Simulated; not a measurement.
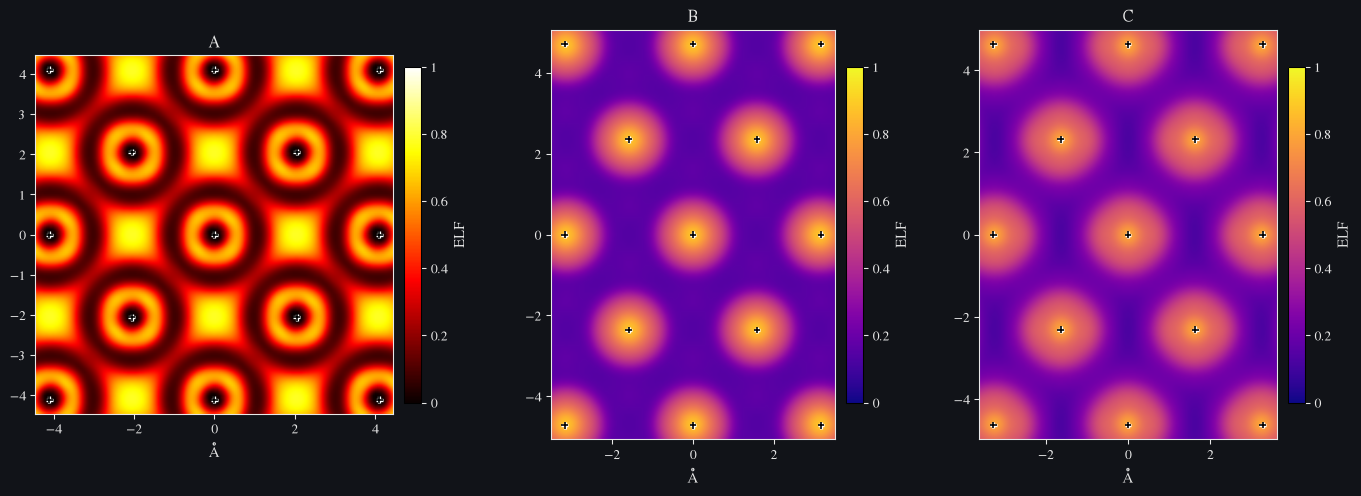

The electron localisation function of 3 systems, each on a plane through atoms (crosses mark nuclei in the plane).

The calculation used DFT r2SCAN, scalar-relativistic, plane waves, PAW.

System 1: Au, the (11̄0) plane of the conventional cell. Space group Im-3m; a cell that goes back to a database of computed crystals (as listed there, or changed since), not necessarily the ambient phase; computed without spin polarisation.

System 2: Ag, the (011) plane of the conventional cell. Space group I4/mmm; a structure from a database of computed crystals, not necessarily the ambient phase; changed on purpose from its base cell (biaxial strain in the a-b plane, c and atoms relaxed: -3.0 %).

```
Ag
1.0
     3.17048    0.00000    0.00000
     0.00000    3.17048    0.00000
     0.00000    0.00000    3.49065
Ag
2
Direct
  0.00000 0.00000 0.00000
  0.50000 0.50000 0.50000
```

System 3: Ti, the (100) plane of the conventional cell. Space group Fm-3m; computed without spin polarisation.

Q: Match each panel to its system.

A: Panel A is system 3, Ti: the plane holds Ti. Ti–Ti (2.91 Å): the ELF is about 0.25 at the midpoint; no shared electron pair shows on this line. Panel B is system 2, Ag: the plane holds Ag. Ag–Ag (2.84 Å): the ELF is about 0.15 at the midpoint (no localised pair shows between them). Panel C is system 1, Au: the plane holds Au. Au–Au (2.84 Å): the ELF is about 0.20 at the midpoint: no localised pair shows between them.

Run times: 3 timed runs behind this (r2SCAN cell relaxation) needed 28 s to 7.5 min of wall time each, on one thread of various AMD EPYC, Arm Neoverse and Intel Xeon processors. Launch command: `dft run input.yaml --threads 1 --pin off --max-ram 2560MiB --backend cpu --events-out ev --progress --plain --runs-dir out`. The hosts were shared with other jobs. The program was a development build.
